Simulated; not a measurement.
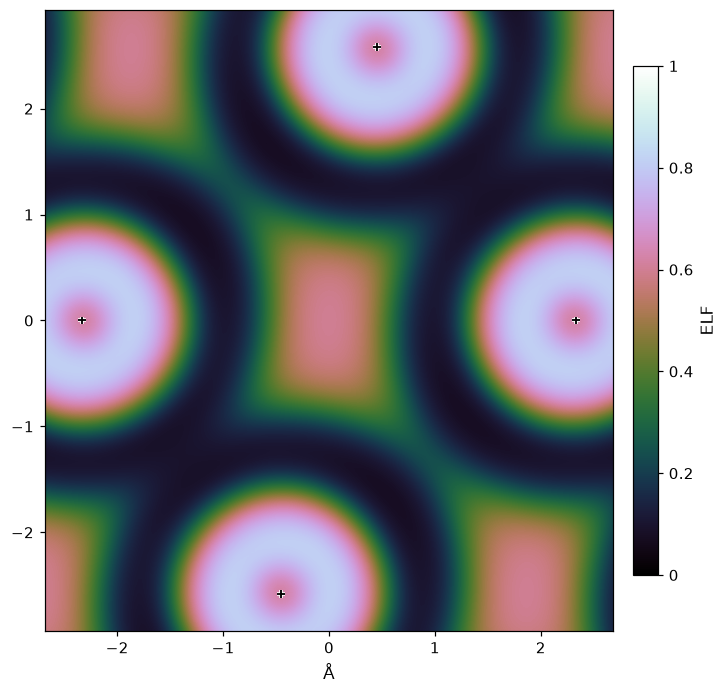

The electron localisation function on a plane through atoms (crosses mark nuclei in the plane).

Computed with DFT PBE, scalar-relativistic, plane waves, PAW.

Candidates:
A. Yb, a = 4.67 Å, b = 5.22 Å, c = 3.19 Å, α = 90.00°, β = 126.06°, γ = 90.00°. Space group C2/m; changed on purpose from its base cell (engineering shear strain xz -0.1650, normal strain along z -0.1100); computed pressure about 3 GPa in this cell; computed without spin polarisation; no Hubbard U on the f states and no spin–orbit coupling.
B. SrO2, a = 3.62 Å, b = 3.62 Å, c = 6.62 Å, α = 90.00°, β = 90.00°, γ = 90.00°. Space group I4/mmm; changed on purpose from its base cell (shift of O2 along [0 0 1], its symmetry partners moved alike: +0.000 A in the relaxed cell; c/a of the conventional cell at fixed volume 1.8296); not relaxed (largest force 0.9 eV/Å).
C. ZrO2, a = 4.62 Å, b = 5.27 Å, c = 5.46 Å, α = 90.00°, β = 90.00°, γ = 90.00°. Space group Fmmm; changed on purpose from its base cell (strain +e along x and -e along y -0.0825, strain +e along z and -e/2 along x and y +0.0300); computed pressure about 3 GPa in this cell.

Q: Which candidate gave the map?

A: Candidate A: Yb on the (010) plane of the conventional cell, which holds Yb. Yb–Yb (3.19 Å): the ELF is about 0.10 at the midpoint (no localised pair shows between them).

Timing: 3 timed runs behind this (PBE single point) needed 3.9 to 15 s of wall time each, on 1 to 2 threads of Arm Neoverse V1 or Arm Neoverse V2. Launch command of the longest: `dft run input.yaml --threads 2 --pin off --max-ram 5120MiB --backend cpu --events-out ev --progress --plain --runs-dir out`. The hosts were shared with other jobs. The program was a development build.
